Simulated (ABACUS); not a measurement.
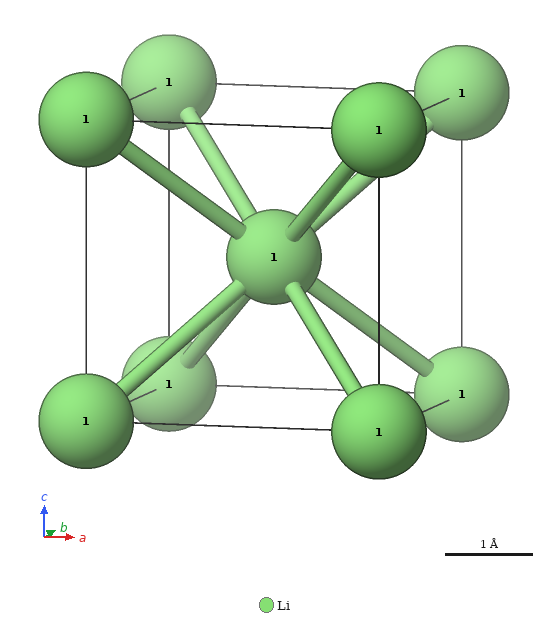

The input geometry (ball-and-stick view of the cell 2 times as large as that of the calculation, set on its symmetry axes, seen slightly off an axis; atoms are numbered from 1 in the order of the input).

Electronic-structure run of Li

System: Li (Im-3m, 1 atom in the cell).
Method: Kohn-Sham DFT of a periodic cell, r2SCAN, SG15 ONCV 1.2 PBE, no spin polarisation (ABACUS 3.10.1).

The structure derives from an entry of the Crystallography Open Database. It belongs to a series of runs on one base structure; here: bands on the converged density.

**What the program printed**
```
ABACUS v3.10.1

               Atomic-orbital Based Ab-initio Computation at UStc

 ------------------------------------------------------------------------------------

 READING GENERAL INFORMATION
                           global_out_dir = OUT.Li/
                           global_in_card = INPUT
                               pseudo_dir = ./
                              orbital_dir =
                                    DSIZE = 4
                                    GSIZE = 1

 READING UNITCELL INFORMATION
                                    ntype = 1
                  lattice constant (Bohr) = 1.88973
              lattice constant (Angstrom) = 1

 READING ATOM TYPE 1
                               atom label = Li
                      L=0, number of zeta = 1
                      L=1, number of zeta = 1
                      L=2, number of zeta = 1
             number of atom for this type = 1

                        TOTAL ATOM NUMBER = 1
DIRECT COORDINATES
    atom                   x                   y                   z     mag                  vx                  vy                  vz
taud_Li1            0.0000000000        0.0000000000        0.0000000000  0.0000        0.0000000000        0.0000000000        0.0000000000

                          Volume (Bohr^3) = 145.824
                             Volume (A^3) = 21.6088

 Lattice vectors: (Cartesian coordinate: in unit of a_0)
             -1.75465            +1.75465            +1.75465
             +1.75465            -1.75465            +1.75465
             +1.75465            +1.75465            -1.75465
 Reciprocal vectors: (Cartesian coordinate: in unit of 2 pi/a_0)
                   +0           +0.284957           +0.284957
            +0.284957                  +0           +0.284957
            +0.284957           +0.284957                  +0
 The esolver type has been set to : ksdft_pw

                PAO radial cut off (Bohr) = 10

 Read in pseudopotential file is Li_ONCV_PBE-1.2.upf
                     pseudopotential type = NC
          exchange-correlation functional = PBE
                 nonlocal core correction = 0
                        valence electrons = 3
                                     lmax = 1
                           number of zeta = 0
                     number of projectors = 4
                           L of projector = 0
                           L of projector = 0
                           L of projector = 1
                           L of projector = 1
 XC functional updated to : MGGA_X_R2SCAN+MGGA_C_R2SCAN
          exchange-correlation functional = MGGA_X_R2SCAN+MGGA_C_R2SCAN
     initial pseudo atomic orbital number = 0

 SETUP THE ELECTRONS NUMBER
            electron number of element Li = 3
      total electron number of element Li = 3
            AUTOSET number of electrons:  = 3
                           occupied bands = 2
                                   NBANDS = 12
                                   NLOCAL = 9

%%%%%%%%%%%%%%%%%%%%%%%%%%%%%%%%%%%%%%%%%%%%%%%%%%%%%%%%%%%%%%%%%%%%%%%%%%%%%%%%%%%%%%%%%%%%%%%%%%%%%%%%%%
 Warning: the number of valence electrons in pseudopotential > 1 for Li: [He] 2s1
 Pseudopotentials with additional electrons can yield (more) accurate outcomes, but may be less efficient.
 If you're confident that your chosen pseudopotential is appropriate, you can safely ignore this warning.
%%%%%%%%%%%%%%%%%%%%%%%%%%%%%%%%%%%%%%%%%%%%%%%%%%%%%%%%%%%%%%%%%%%%%%%%%%%%%%%%%%%%%%%%%%%%%%%%%%%%%%%%%%

 SETUP THE PLANE WAVE BASIS
 energy cutoff for charge/potential (unit:Ry) = 344
            fft grid for charge/potential = [ 36, 36, 36 ]
                        fft grid division = [ 1, 1, 1 ]
        big fft grid for charge/potential = [ 36, 36, 36 ]
                                     nbxx = 46656
                                     nrxx = 46656

 SETUP PLANE WAVES FOR CHARGE/POTENTIAL
                    number of plane waves = 15683
                         number of sticks = 841

 PARALLEL PW FOR CHARGE/POTENTIAL
     PROC   COLUMNS(POT)             PW
        1            841          15683
 --------------- sum -------------------
        1            841          15683
                            number of |g| = 177
                                  max |g| = 31.0186
                                  min |g| = 0

----------- Double Check Mixing Parameters Begin ------------
mixing_type: broyden
mixing_beta: 0.7
mixing_gg0: 1
mixing_gg0_min: 0.1
mixing_ndim: 8
----------- Double Check Mixing Parameters End ------------

 SETUP K-POINTS
                                    nspin = 1
                                   nkstot = 62
K-POINTS DIRECT COORDINATES
 KPOINTS    DIRECT_X    DIRECT_Y    DIRECT_Z  WEIGHT
       1  0.00000000  0.00000000  0.00000000  1.0000
       2  0.05000000 -0.05000000  0.05000000  1.0000
       3  0.10000000 -0.10000000  0.10000000  1.0000
       4  0.15000000 -0.15000000  0.15000000  1.0000
       5  0.20000000 -0.20000000  0.20000000  1.0000
       6  0.25000000 -0.25000000  0.25000000  1.0000
       7  0.30000000 -0.30000000  0.30000000  1.0000
       8  0.35000000 -0.35000000  0.35000000  1.0000
       9  0.40000000 -0.40000000  0.40000000  1.0000
      10  0.45000000 -0.45000000  0.45000000  1.0000
      11  0.50000000 -0.50000000  0.50000000  1.0000
      12  0.45000000 -0.45000000  0.50000000  1.0000
      13  0.40000000 -0.40000000  0.50000000  1.0000
      14  0.35000000 -0.35000000  0.50000000  1.0000
      15  0.30000000 -0.30000000  0.50000000  1.0000
      16  0.25000000 -0.25000000  0.50000000  1.0000
      17  0.20000000 -0.20000000  0.50000000  1.0000
      18  0.15000000 -0.15000000  0.50000000  1.0000
      19  0.10000000 -0.10000000  0.50000000  1.0000
      20  0.05000000 -0.05000000  0.50000000  1.0000
      21  0.00000000  0.00000000  0.50000000  1.0000
      22  0.00000000  0.00000000  0.45000000  1.0000
      23  0.00000000  0.00000000  0.40000000  1.0000
      24  0.00000000  0.00000000  0.35000000  1.0000
      25  0.00000000  0.00000000  0.30000000  1.0000
      26  0.00000000  0.00000000  0.25000000  1.0000
      27  0.00000000  0.00000000  0.20000000  1.0000
      28  0.00000000  0.00000000  0.15000000  1.0000
      29  0.00000000  0.00000000  0.10000000  1.0000
      30  0.00000000  0.00000000  0.05000000  1.0000
[... 32 further k points ...]

           k-point number in this process = 16
       minimum distributed K point number = 15

[... K-POINTS CARTESIAN COORDINATES: 16 rows ...]

[... K-POINTS DIRECT COORDINATES: 16 rows ...]

 SETUP PLANE WAVES FOR WAVE FUNCTIONS
     energy cutoff for wavefunc (unit:Ry) = 86
              fft grid for wave functions = [ 36, 36, 36 ]
                    number of plane waves = 2659
                         number of sticks = 261

 PARALLEL PW FOR WAVE FUNCTIONS
     PROC   COLUMNS(POT)             PW
        1            261           2659
 --------------- sum -------------------
        1            261           2659

 SETUP NONLOCAL PSEUDOPOTENTIALS IN PLANE WAVE BASIS
 Li non-local projectors:
 projector 1 L=0
 projector 2 L=0
 projector 3 L=1
 projector 4 L=1
      TOTAL NUMBER OF NONLOCAL PROJECTORS = 8

 Init Non-Local PseudoPotential table :
 Init Non-Local-Pseudopotential done.

                                     npwx = 1978

 -------------------------------------------
 NONSELF-CONSISTENT
 -------------------------------------------
                                 init_chg = file
 try to read charge from file
 Read in the charge density: OUT.Li//Li-CHARGE-DENSITY.restart
 try to read kinetic energy density from file
 Read in the kinetic energy density: OUT.Li//Li-TAU-DENSITY.restart

 PW ALGORITHM --------------- ION=   1  ELEC=   1--------------------------------
 k(1/62) Iter steps (avg)=14 threshold=1e-07
 k(2/62) Iter steps (avg)=18 threshold=1e-07
 k(3/62) Iter steps (avg)=18 threshold=1e-07
 k(4/62) Iter steps (avg)=23 threshold=1e-07
 k(5/62) Iter steps (avg)=14 threshold=1e-07
 k(6/62) Iter steps (avg)=17 threshold=1e-07
 k(7/62) Iter steps (avg)=15 threshold=1e-07
 k(8/62) Iter steps (avg)=21 threshold=1e-07
 k(9/62) Iter steps (avg)=19 threshold=1e-07
 k(10/62) Iter steps (avg)=14 threshold=1e-07
 k(11/62) Iter steps (avg)=19 threshold=1e-07
 k(12/62) Iter steps (avg)=23 threshold=1e-07
 k(13/62) Iter steps (avg)=15 threshold=1e-07
 k(14/62) Iter steps (avg)=13 threshold=1e-07
 k(15/62) Iter steps (avg)=14 threshold=1e-07
 k(16/62) Iter steps (avg)=15 threshold=1e-07
[... levels at 16 k points of this process ...]

 Density error is 0.00000000000
                          Error Threshold = 1.00000000000e-07
----------------------------------------------------------
     Energy           Rydberg                 eV
----------------------------------------------------------
 E_KohnSham     -14.2844702727       -194.3501886201
 E_KS(sigma->0) -14.2844105789       -194.3493764445
 E_Harris       -14.2844702727       -194.3501886201
 E_band         -6.9793240075        -94.9585746897
 E_one_elec     -9.5388324231        -129.7824732210
 E_Hartree      3.4541840526         46.9965850562
 E_xc           -3.2607703458        -44.3650565729
 E_Ewald        -4.9389321688        -67.1976195312
 E_entropy(-TS) -0.0001193876        -0.0016243512
 E_descf        0.0000000000         0.0000000000
 E_exx          0.0000000000         0.0000000000
 E_Fermi        0.1144470166         1.5571315452
----------------------------------------------------------

 charge density convergence is achieved
 final etot is -194.35018862 eV
 EFERMI = 1.5571315452 eV

 STATE ENERGY(eV) AND OCCUPATIONS    NSPIN == 1
 1/16 kpoint (Cartesian) = 0.0000 0.0000 0.0000 (1961 pws)
       1       -47.0352      0.0322581
       2       -2.97603      0.0322581
       3        16.4323        0.00000
       4        16.4323        0.00000
       5        16.4323        0.00000
       6        20.6588        0.00000
       7        20.6588        0.00000
       8        20.6588        0.00000
       9        21.7532        0.00000
      10        21.7532        0.00000
      11        22.1215        0.00000
      12        22.1215        0.00000

 2/16 kpoint (Cartesian) = 0.0000 0.028496 0.0000 (1965 pws)
       1       -47.0344      0.0322581
       2       -2.87419      0.0322581
       3        15.8160        0.00000
       4        15.8160        0.00000
       5        16.1635        0.00000
       6        19.4263        0.00000
       7        20.0981        0.00000
       8        20.0981        0.00000
       9        20.7901        0.00000
      10        22.2757        0.00000
      11        23.6823        0.00000
      12        23.6823        0.00000

 3/16 kpoint (Cartesian) = 0.0000 0.056991 0.0000 (1969 pws)
       1       -47.0322      0.0322581
       2       -2.56790      0.0322581
       3        14.3689        0.00000
       4        14.3689        0.00000
       5        15.5893        0.00000
       6        17.1879        0.00000
       7        20.0418        0.00000
       8        20.0418        0.00000
       9        21.1839        0.00000
      10        23.5889        0.00000
      11        26.3364        0.00000
      12        26.3364        0.00000

 4/16 kpoint (Cartesian) = 0.0000 0.085487 0.0000 (1974 pws)
       1       -47.0287      0.0322581
       2       -2.05495      0.0322581
       3        12.7334        0.00000
       4        12.7334        0.00000
       5        15.0087        0.00000
       6        15.2108        0.00000
       7        20.5158        0.00000
       8        20.5158        0.00000
       9        21.8402        0.00000
      10        25.2874        0.00000
      11        29.2979        0.00000
      12        29.4113        0.00000

 5/16 kpoint (Cartesian) = 0.0000 0.11398 0.0000 (1978 pws)
       1       -47.0245      0.0322581
       2       -1.33202      0.0322581
       3        11.1969    6.00161e-86
       4        11.1969    6.00160e-86
       5        13.4967        0.00000
       6        14.5472        0.00000
       7        21.3360        0.00000
       8        21.3360        0.00000
       9        22.7588        0.00000
      10        25.5990        0.00000
      11        27.7592        0.00000
      12        32.7943        0.00000

 6/16 kpoint (Cartesian) = 0.0000 0.14248 0.0000 (1974 pws)
       1       -47.0201      0.0322581
       2      -0.395191      0.0322581
       3        9.85237    2.86503e-74
       4        9.85237    2.86503e-74
       5        12.0460        0.00000
       6        14.2220        0.00000
       7        22.4421        0.00000
       8        22.4421        0.00000
       9        22.5492        0.00000
      10        23.9396        0.00000
      11        29.3839        0.00000
      12        36.4277        0.00000

[... levels at 10 further k points ...]

 --------------------------------------------
 !FINAL_ETOT_IS -194.3501886201085 eV
 --------------------------------------------

 Output bands in file: OUT.Li/BANDS_1.dat
```

**Standard output**
```
ABACUS v3.10.1

               Atomic-orbital Based Ab-initio Computation at UStc

 dft_functional readin is: MGGA_X_R2SCAN+MGGA_C_R2SCAN
 dft_functional in pseudopot file is: PBE
 Please make sure this is what you need

%%%%%%%%%%%%%%%%%%%%%%%%%%%%%%%%%%%%%%%%%%%%%%%%%%%%%%%%%%%%%%%%%%%%%%%%%%%%%%%%%%%%%%%%%%%%%%%%%%%%%%%%%
 Warning: the number of valence electrons in pseudopotential > 1 for Li: [He] 2s1
 Pseudopotentials with additional electrons can yield (more) accurate outcomes, but may be less efficient.
 If you're confident that your chosen pseudopotential is appropriate, you can safely ignore this warning.
%%%%%%%%%%%%%%%%%%%%%%%%%%%%%%%%%%%%%%%%%%%%%%%%%%%%%%%%%%%%%%%%%%%%%%%%%%%%%%%%%%%%%%%%%%%%%%%%%%%%%%%%%

 UNIFORM GRID DIM        : 36 * 36 * 36
 UNIFORM GRID DIM(BIG)   : 36 * 36 * 36
func,idMGGA_X_R2SCAN 497
func,idMGGA_C_R2SCAN 498
 ---------------------------------------------------------
 ---------------------------------------------------------
 SPIN    KPOINTS         PROCESSORS  THREADS
 1       62              4           4
 ---------------------------------------------------------
 Use plane wave basis
 ---------------------------------------------------------
 ELEMENT NATOM       XC
 Li      1
 ---------------------------------------------------------
 Initial plane wave basis and FFT box
 ---------------------------------------------------------
 -------------------------------------------
 NONSELF-CONSISTENT :
 -------------------------------------------
 START CHARGE      : file
 ITER       ETOT/eV          EDIFF/eV         DRHO         DKIN     TIME/s
 DA1     -1.94350189e+02   0.00000000e+00   0.0000e+00   0.0000e+00   7.66
```

This output came from the following input.

**The input**
```
INPUT_PARAMETERS
suffix              Li
calculation         nscf
basis_type          pw
pseudo_dir          ./
symmetry            -1
dft_functional      MGGA_X_R2SCAN+MGGA_C_R2SCAN
ecutwfc             86.0
pseudo_rcut         10
nspin               1
nbands              12
ks_solver           dav
smearing_method     fd
smearing_sigma      0.00367493
scf_thr             1e-08
scf_nmax            100
mixing_type         broyden
mixing_beta         0.7
mixing_tau          1
init_chg            file
pw_diag_thr         1e-07
out_band            1
kpar                4
```

**File STRU**
```
ATOMIC_SPECIES
Li 6.9400 Li_ONCV_PBE-1.2.upf

LATTICE_CONSTANT
1.8897261246

LATTICE_VECTORS
-1.7546500000 1.7546500000 1.7546500000
1.7546500000 -1.7546500000 1.7546500000
1.7546500000 1.7546500000 -1.7546500000

ATOMIC_POSITIONS
Direct

Li
0.0
1
0.0000000000 0.0000000000 0.0000000000 1 1 1
```

**File KPT**
```
K_POINTS
8
Line
0.00000000 0.00000000 0.00000000 10 // G
0.50000000 -0.50000000 0.50000000 10 // H
0.00000000 0.00000000 0.50000000 10 // N
0.00000000 0.00000000 0.00000000 10 // G
0.25000000 0.25000000 0.25000000 10 // P
0.50000000 -0.50000000 0.50000000 1 // H
0.25000000 0.25000000 0.25000000 10 // P
0.00000000 0.00000000 0.50000000 1 // N
```

Run as:
```bash
OMP_NUM_THREADS=1 mpirun -np 4 abacus > log
```

**Results in brief**

```json
{"quantity": "outcome", "value": "converged"}
{"quantity": "space group (tolerance 0.01 Å)", "value": "Im-3m (229)"}
{"quantity": "electrons treated", "value": "3"}
{"quantity": "Fermi energy of the self-consistent step", "value": "0.835 eV"}
{"quantity": "hardware", "value": "4 threads of Intel Xeon (Sapphire Rapids), 16 GiB of memory available, shared host"}
{"quantity": "wall time", "value": "7.9 s (CPU time 32 s)"}
{"quantity": "peak memory", "value": "0.36 GiB"}
```
